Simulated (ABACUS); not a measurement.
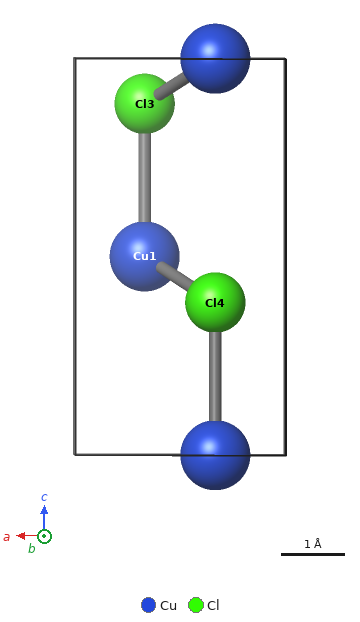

*The structure as given in the input (ball-and-stick view of the cell of the calculation, seen at an oblique angle; atoms are numbered from 1 in the order of the input). An atom can appear more than once, as a periodic image.*

Single-point calculation at one volume of an equation of state of CuCl (part 1 of 2)

System: CuCl (P6₃mc, 4 atoms in the cell).
Method: Kohn-Sham DFT of a periodic cell, LDA, PseudoDojo NC SR 0.4.1 LDA standard, no spin polarisation (ABACUS 3.10.1).

The structure derives from an entry of the Crystallography Open Database. It belongs to a series of runs on one base structure; here: volume scaled by 0.98.

Input file:
```
INPUT_PARAMETERS
suffix              CuCl
calculation         scf
basis_type          pw
pseudo_dir          ./
symmetry            1
dft_functional      pz
ecutwfc             92
pseudo_rcut         7
nspin               1
nbands              32
ks_solver           dav
smearing_method     fd
smearing_sigma      0.00367493
scf_thr             1e-08
scf_nmax            100
mixing_type         broyden
mixing_beta         0.7
cal_force           1
cal_stress          1
kpar                4
```

File STRU:
```
ATOMIC_SPECIES
Cu 63.5460 Cu.upf
Cl 35.4500 Cl.upf

LATTICE_CONSTANT
1.8897261246

LATTICE_VECTORS
3.8837575986 0.0000000000 0.0000000000
-1.9418787993 3.3634327425 0.0000000000
0.0000000000 0.0000000000 6.3769114534

ATOMIC_POSITIONS
Direct

Cu
0.0
2
0.6666666667 0.3333333333 0.5000000000 1 1 1
0.3333333333 0.6666666667 0.0000000000 1 1 1

Cl
0.0
2
0.6666666667 0.3333333333 0.8850000000 1 1 1
0.3333333333 0.6666666667 0.3850000000 1 1 1
```

File KPT:
```
K_POINTS
0
Gamma
6 6 3 0 0 0
```

Hardware: 4 threads of Intel Xeon @ 2.50GHz (Skylake/Cascade Lake), 32 GiB of memory available, shared host.

Launched with:
```bash
OMP_NUM_THREADS=1 mpirun -np 4 abacus > log
```

What the program printed:
```
ABACUS v3.10.1

               Atomic-orbital Based Ab-initio Computation at UStc

 ------------------------------------------------------------------------------------

 READING GENERAL INFORMATION
                           global_out_dir = OUT.CuCl/
                           global_in_card = INPUT
                               pseudo_dir = ./
                              orbital_dir =
                                    DSIZE = 4
                                    GSIZE = 1

 READING UNITCELL INFORMATION
                                    ntype = 2
                  lattice constant (Bohr) = 1.88973
              lattice constant (Angstrom) = 1

 READING ATOM TYPE 1
                               atom label = Cu
                      L=0, number of zeta = 1
                      L=1, number of zeta = 1
                      L=2, number of zeta = 1
             number of atom for this type = 2

 READING ATOM TYPE 2
                               atom label = Cl
                      L=0, number of zeta = 1
                      L=1, number of zeta = 1
                      L=2, number of zeta = 1
             number of atom for this type = 2

                        TOTAL ATOM NUMBER = 4
DIRECT COORDINATES
    atom                   x                   y                   z     mag                  vx                  vy                  vz
taud_Cu1            0.6666666667        0.3333333333        0.5000000000  0.0000        0.0000000000        0.0000000000        0.0000000000
taud_Cu2            0.3333333333        0.6666666667        0.0000000000  0.0000        0.0000000000        0.0000000000        0.0000000000
taud_Cl1            0.6666666667        0.3333333333        0.8850000000  0.0000        0.0000000000        0.0000000000        0.0000000000
taud_Cl2            0.3333333333        0.6666666667        0.3850000000  0.0000        0.0000000000        0.0000000000        0.0000000000

                          Volume (Bohr^3) = 562.137
                             Volume (A^3) = 83.2999

 Lattice vectors: (Cartesian coordinate: in unit of a_0)
             +3.88376                  +0                  +0
             -1.94188            +3.36343                  +0
                   +0                  +0            +6.37691
 Reciprocal vectors: (Cartesian coordinate: in unit of 2 pi/a_0)
            +0.257483           +0.148658                  -0
                   -0           +0.297315                  -0
                   +0                  -0           +0.156816
 The esolver type has been set to : ksdft_pw

                PAO radial cut off (Bohr) = 7

 Read in pseudopotential file is Cu.upf
                     pseudopotential type = NC
          exchange-correlation functional = SLAPWNOGXNOGC
                 nonlocal core correction = 1
                        valence electrons = 19
                                     lmax = 2
                           number of zeta = 4
                     number of projectors = 6
                           L of projector = 0
                           L of projector = 0
                           L of projector = 1
                           L of projector = 1
                           L of projector = 2
                           L of projector = 2
 XC functional updated to : pz
          exchange-correlation functional = PZ
                PAO radial cut off (Bohr) = 7

 Read in pseudopotential file is Cl.upf
                     pseudopotential type = NC
          exchange-correlation functional = SLAPWNOGXNOGC
                 nonlocal core correction = 1
                        valence electrons = 7
                                     lmax = 2
                           number of zeta = 2
                     number of projectors = 6
                           L of projector = 0
                           L of projector = 0
                           L of projector = 1
                           L of projector = 1
                           L of projector = 2
                           L of projector = 2
 XC functional updated to : pz
          exchange-correlation functional = PZ
     initial pseudo atomic orbital number = 28

 SETUP THE ELECTRONS NUMBER
            electron number of element Cu = 19
      total electron number of element Cu = 38
            electron number of element Cl = 7
      total electron number of element Cl = 14
            AUTOSET number of electrons:  = 52
                           occupied bands = 26
                                   NBANDS = 32
                                   NLOCAL = 36

%%%%%%%%%%%%%%%%%%%%%%%%%%%%%%%%%%%%%%%%%%%%%%%%%%%%%%%%%%%%%%%%%%%%%%%%%%%%%%%%%%%%%%%%%%%%%%%%%%%%%%%%%%
 Warning: the number of valence electrons in pseudopotential > 11 for Cu: [Ar] 3d10 4s1
 Pseudopotentials with additional electrons can yield (more) accurate outcomes, but may be less efficient.
 If you're confident that your chosen pseudopotential is appropriate, you can safely ignore this warning.
%%%%%%%%%%%%%%%%%%%%%%%%%%%%%%%%%%%%%%%%%%%%%%%%%%%%%%%%%%%%%%%%%%%%%%%%%%%%%%%%%%%%%%%%%%%%%%%%%%%%%%%%%%

 SETUP THE PLANE WAVE BASIS
 energy cutoff for charge/potential (unit:Ry) = 368
            fft grid for charge/potential = [ 45, 45, 75 ]
                        fft grid division = [ 1, 1, 1 ]
        big fft grid for charge/potential = [ 45, 45, 75 ]
                                     nbxx = 151875
                                     nrxx = 151875

 SETUP PLANE WAVES FOR CHARGE/POTENTIAL
                    number of plane waves = 66973
                         number of sticks = 1369

 PARALLEL PW FOR CHARGE/POTENTIAL
     PROC   COLUMNS(POT)             PW
        1           1369          66973
 --------------- sum -------------------
        1           1369          66973
                            number of |g| = 3002
                                  max |g| = 33.2845
                                  min |g| = 0

----------- Double Check Mixing Parameters Begin ------------
mixing_type: broyden
mixing_beta: 0.7
mixing_gg0: 1
mixing_gg0_min: 0.1
mixing_ndim: 8
----------- Double Check Mixing Parameters End ------------

 LATTICE VECTORS: (CARTESIAN COORDINATE: IN UNIT OF A0)
             +3.88376                  +0                  +0
             -1.94188            +3.36343                  +0
                   +0                  +0            +6.37691
                       right hand lattice = 1
                                   NORM_A = 3.88376
                                   NORM_B = 3.88376
                                   NORM_C = 6.37691
                           ALPHA (DEGREE) = 90
                           BETA  (DEGREE) = 90
                           GAMMA (DEGREE) = 120

 The lattice vectors have been changed (STRU_SIMPLE.cif)

(for optimal symmetric configuration:)
                             BRAVAIS TYPE = 4
                     BRAVAIS LATTICE NAME = 04. Hexagonal cell
                                    ibrav = 4
                                    IBRAV = 4
                                  BRAVAIS = HEXAGONAL CELL
                       LATTICE CONSTANT A = 3.88376
                                C/A RATIO = 1.64194
Original cell was already a primitive cell.
                        ROTATION MATRICES = 24
              PURE POINT GROUP OPERATIONS = 6
                   SPACE GROUP OPERATIONS = 12
                                       C2 = 0
                                       C3 = 2
                                       C4 = 0
                                       C6 = 0
                                       S1 = 3
                                       S3 = 0
                                       S4 = 0
                                       S6 = 0
                              POINT GROUP = C_3v
                                       C2 = 1
                                       C3 = 2
                                       C4 = 0
                                       C6 = 2
                                       S1 = 6
                                       S3 = 0
                                       S4 = 0
                                       S6 = 0
               POINT GROUP IN SPACE GROUP = C_6v

 SETUP K-POINTS
                                    nspin = 1
                   Input type of k points = Monkhorst-Pack(Gamma)
                                   nkstot = 108
                       right hand lattice = 1
(for reciprocal lattice: )
                             BRAVAIS TYPE = 4
                     BRAVAIS LATTICE NAME = 04. Hexagonal cell
                                    ibrav = 4
                       right hand lattice = 1
(for k-lattice: )
                             BRAVAIS TYPE = 4
                     BRAVAIS LATTICE NAME = 04. Hexagonal cell
                                    ibrav = 4
                       right hand lattice = 1
                        ROTATION MATRICES = 24
                               nkstot_ibz = 14
K-POINTS REDUCTION ACCORDING TO SYMMETRY
     IBZ    DIRECT_X    DIRECT_Y    DIRECT_Z  WEIGHT  ibz2bz
       1  0.00000000  0.00000000  0.00000000  0.0093       0
       2 -0.16666667  0.16666667  0.00000000  0.0556       1
       3 -0.33333333  0.33333333  0.00000000  0.0556       2
       4  0.50000000  0.50000000  0.00000000  0.0278       3
       5 -0.16666667  0.33333333  0.00000000  0.0556       7
       6  0.50000000  0.33333333  0.00000000  0.1111       8
       7  0.33333333  0.33333333  0.00000000  0.0185      14
       8  0.00000000  0.00000000  0.33333333  0.0185      36
       9 -0.16666667  0.16666667  0.33333333  0.1111      37
      10 -0.33333333  0.33333333  0.33333333  0.1111      38
      11  0.50000000  0.50000000  0.33333333  0.0556      39
      12 -0.16666667  0.33333333  0.33333333  0.1111      43
      13  0.50000000  0.33333333  0.33333333  0.2222      44
      14  0.33333333  0.33333333  0.33333333  0.0370      50

                               nkstot now = 14
[... K-POINTS DIRECT COORDINATES: 14 rows ...]

           k-point number in this process = 4
       minimum distributed K point number = 3
[... stars of the k points ...]

[... K-POINTS CARTESIAN COORDINATES: 4 rows ...]

[... K-POINTS DIRECT COORDINATES: 4 rows ...]

 SETUP PLANE WAVES FOR WAVE FUNCTIONS
     energy cutoff for wavefunc (unit:Ry) = 92
              fft grid for wave functions = [ 45, 45, 75 ]
                    number of plane waves = 10853
                         number of sticks = 409

 PARALLEL PW FOR WAVE FUNCTIONS
     PROC   COLUMNS(POT)             PW
        1            409          10853
 --------------- sum -------------------
        1            409          10853

 SETUP NONLOCAL PSEUDOPOTENTIALS IN PLANE WAVE BASIS
 Cu non-local projectors:
 projector 1 L=0
 projector 2 L=0
 projector 3 L=1
 projector 4 L=1
 projector 5 L=2
 projector 6 L=2
 Cl non-local projectors:
 projector 1 L=0
 projector 2 L=0
 projector 3 L=1
 projector 4 L=1
 projector 5 L=2
 projector 6 L=2
      TOTAL NUMBER OF NONLOCAL PROJECTORS = 72

 Init Non-Local PseudoPotential table :
 Init Non-Local-Pseudopotential done.

                                     npwx = 8449

 Make real space PAO into reciprocal space.
       max mesh points in Pseudopotential = 701
     dq(describe PAO in reciprocal space) = 0.01
                                    max q = 1155

 number of pseudo atomic orbitals for Cu is 4
WARNING: norm of atomic wavefunction # 3 of atomic type Cu is 0.99995, renormalized
WARNING: norm of atomic wavefunction # 4 of atomic type Cu is 0.99655, renormalized

 number of pseudo atomic orbitals for Cl is 2
WARNING: norm of atomic wavefunction # 2 of atomic type Cl is 0.999911, renormalized

 -------------------------------------------
 SELF-CONSISTENT
 -------------------------------------------
                                 init_chg = atomic

 PW ALGORITHM --------------- ION=   1  ELEC=   1--------------------------------

 Notice: Threshold on eigenvalues was too large.
 hsover_error=0.52 > DRHO=0.136873
 Origin diag ethr = 0.01
 New diag ethr = 0.000263218

 Density error is 0.155595082995
                          Error Threshold = 0.00026321814789
----------------------------------------------------------
     Energy           Rydberg                 eV
----------------------------------------------------------
 E_KohnSham     -823.4174662904      -11203.1693742725
 E_Harris       -834.6330937616      -11355.7658145266
 E_Fermi        0.5427140111         7.3840029351
----------------------------------------------------------

 PW ALGORITHM --------------- ION=   1  ELEC=   2--------------------------------

 Density error is 0.246985463413
                          Error Threshold = 0.000299221313452
----------------------------------------------------------
     Energy           Rydberg                 eV
----------------------------------------------------------
 E_KohnSham     -823.4595187952      -11203.7415279523
 E_Harris       -808.2807843800      -10997.2242514778
 E_Fermi        0.4480905169         6.0965842501
```

Time and hardware: the LDA equation of state behind this (4 atoms in its input) took 38 s (wall time) on 4 MPI ranks of Intel Xeon Platinum 8175M (Skylake/Cascade Lake). The machine was shared with other jobs, which can slow a run.
